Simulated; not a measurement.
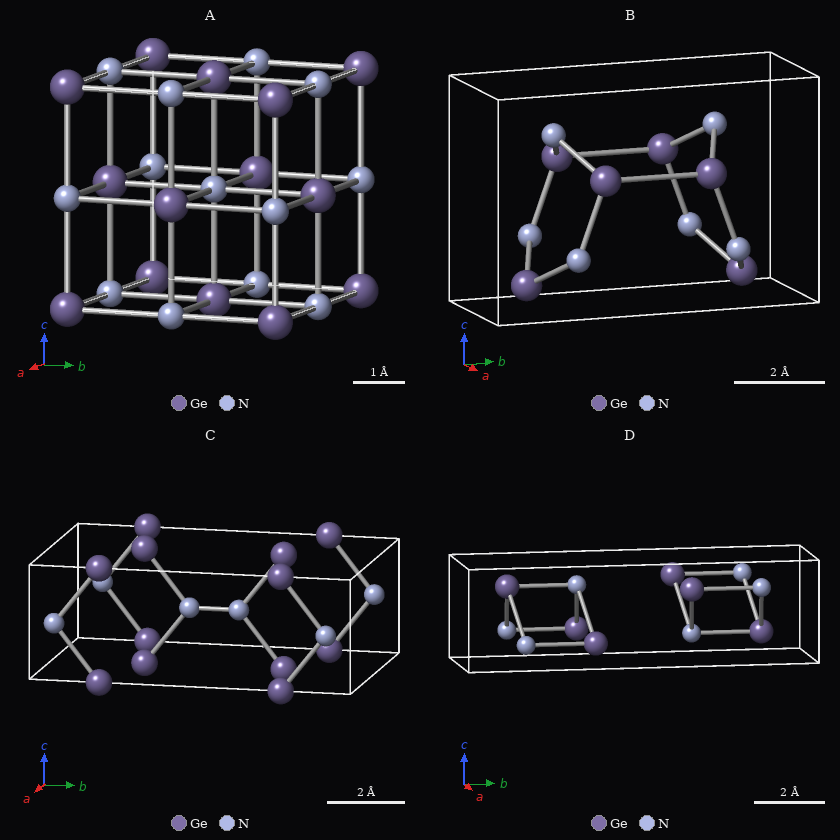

Four structures of GeN, each relaxed to rest (conventional cells in solid outline, small ones repeated, each panel with its own scale). Method: DFT PBE, scalar-relativistic, plane waves, PAW, without spin polarisation.

Question: What are the structures shown?

Answer: A: rock salt (NaCl type), Fm-3m; B: 8 atoms a cell on a body-centred orthorhombic lattice, Imm2; C: 8 atoms a cell on a base-centred orthorhombic lattice, Cmmm; D: 8 atoms a cell on a base-centred orthorhombic lattice, Cmcm.

Question: Which of these is lowest in energy, and how far above it do the others lie?

Answer: B, then C (+425 meV/atom), D (+524 meV/atom) and A (+600 meV/atom), energies at zero smearing.

Question: Collect the results in a table.

Answer:
| panel | structure | E − E(lowest) (meV/atom) | volume (Å³/atom) | gap (eV) |
| --- | --- | --- | --- | --- |
| B | Imm2 | 0 | 15.2 | 0.65 |
| C | Cmmm | 425 | 18.5 | metal |
| D | Cmcm | 524 | 11.7 | metal |
| A | Fm-3m | 600 | 11.3 | metal |

Some of these may be structure types tried for this composition rather than known phases, and the most stable form need not be among them. Gaps are taken on the k-mesh, the band path or extra points of each run.

Cost: 4 timed runs behind this (PBE cell relaxation; inputs of 2 to 4 atoms) took 8.5 s to 4.7 min of wall time each, on one thread of Arm Neoverse V1 or Intel Xeon Platinum 8488C (Sapphire Rapids). The hosts were shared, so the times are rough. The program was a development build.
